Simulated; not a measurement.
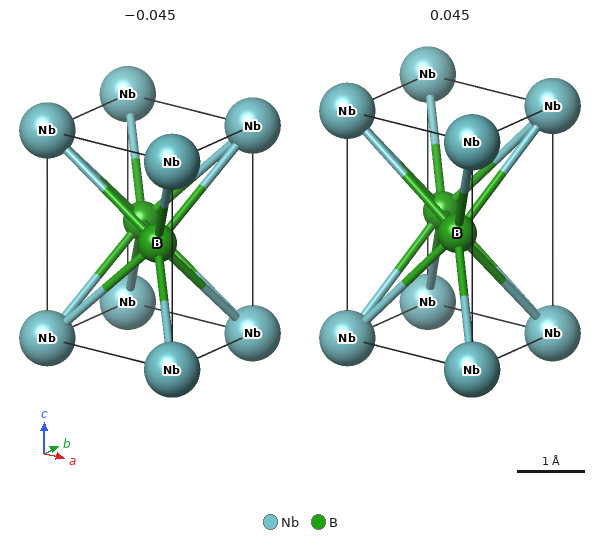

Crystalline NbB2 (set up in P6/mmm), under strain along c alone (the other axes held, atoms fixed by symmetry), with energies (extrapolated to zero smearing) counted from the relaxed crystal, which is the row at zero. The picture shows the first and the last member. Style: ball-and-stick. Shown: the cell of the calculation, slightly off an axis.

Computed with an electronic-structure code: DFT PBE, scalar-relativistic, plane waves, PAW. (plane-wave cutoff 420 eV; k-point mesh 15 × 15 × 12; occupations gaussian; smearing width 0.1 eV; no spin polarisation)

```
strain  energy (meV/atom)  a (Å)  c (Å)
−0.045              28.08  3.108  3.179
 −0.03                  ?      ?      ?
−0.015               3.09  3.108  3.279
   0.0               0.00  3.108  3.329
 0.015               2.91  3.108  3.379
  0.03              10.93  3.108  3.429
 0.045              23.13  3.108  3.479
```

One row is withheld. What does the calculation give there?

Answer. A parabola through three neighbouring rows (−0.045, −0.015, 0.0) gives, with Lagrange weights, (0.3333)(28.08) + (1.0000)(3.09) + (−0.3333)(0.00) = 12.45 meV/atom. The calculation gives 12.26 meV/atom (a = 3.108 Å, c = 3.229 Å). The estimate is 0.19 meV/atom too high. From the first member to the last: Nb–Nb 3.179 → 3.479 Å, B–Nb 2.397 → 2.499 Å.

The whole series:

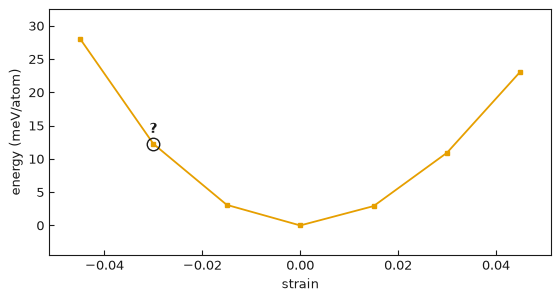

Time and hardware: 7 of the runs behind this (PBE single point; inputs of 3 atoms) took 2.7 to 4.8 s of wall time each (median 2.9 s), on one thread (processor not recorded). Launch command of the longest: `dft run input.yaml --threads 1 --pin off --max-ram 1331MiB --backend cpu --events-out ev --progress --plain --runs-dir out`. The program was a development build.
